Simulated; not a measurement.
Structure data:

```yaml
crystal:
  lattice:
    - [3.01956, 0.00000, 0.00000]
    - [0.00000, 3.01956, 0.00000]
    - [0.00000, 0.00000, 4.27030]
  atoms:
    - { symbol: Mg, position: [0.00000, 0.00000, 0.42975] }
    - { symbol: O, position: [0.00000, 0.00000, 0.00000] }
    - { symbol: Mg, position: [0.50000, 0.50000, 0.92975] }
    - { symbol: O, position: [0.50000, 0.50000, 0.50000] }
```

Question: Characterise the structure given above.

Answer: This is MgO. Its lattice is body-centred tetragonal, its space group I4mm (No. 107). It has 4 atoms to the cell (2 Mg, 2 O). Counting atoms within bonding range gives coordination numbers of Mg 5 and O 5.

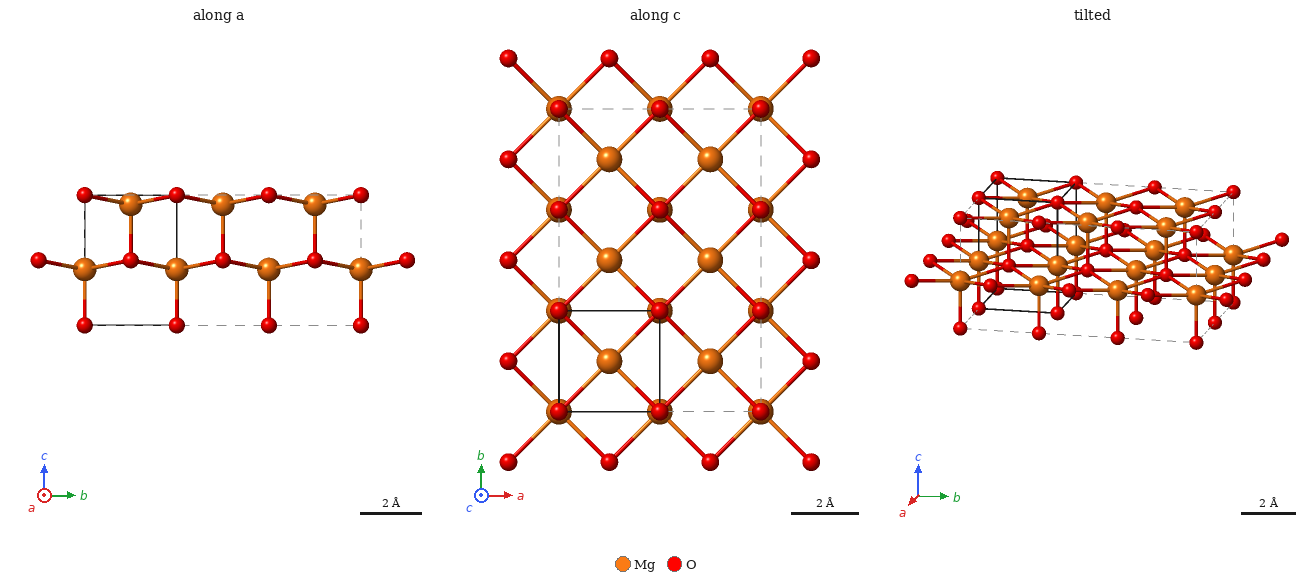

The figure gives a ball-and-stick picture of the atoms, viewed along the a axis, along the c axis and slightly off an axis. The solid frame is a single conventional unit cell within a 2×3×1 block. A few atoms beyond the faces are included.

The starting point was a measured structure from the Crystallography Open Database. The cell was then strained or its atoms displaced on purpose. It went into a calculation with the program.

At this level of theory the run's own cell isn't at rest (force components up to 2.3 eV/Å), so its distances can differ from those at equilibrium, the more so the softer the solid.

The PBEsol single point behind this (2 atoms in its input) took 2.7 s of wall time on one thread of Arm Neoverse V1, with a peak memory of 0.28 GiB. Launch command: `dft run input.yaml --threads 1 --pin off --max-ram 2560MiB --backend cpu --events-out ev --progress --plain --runs-dir out`. The host was shared with other jobs. The program was a development build.
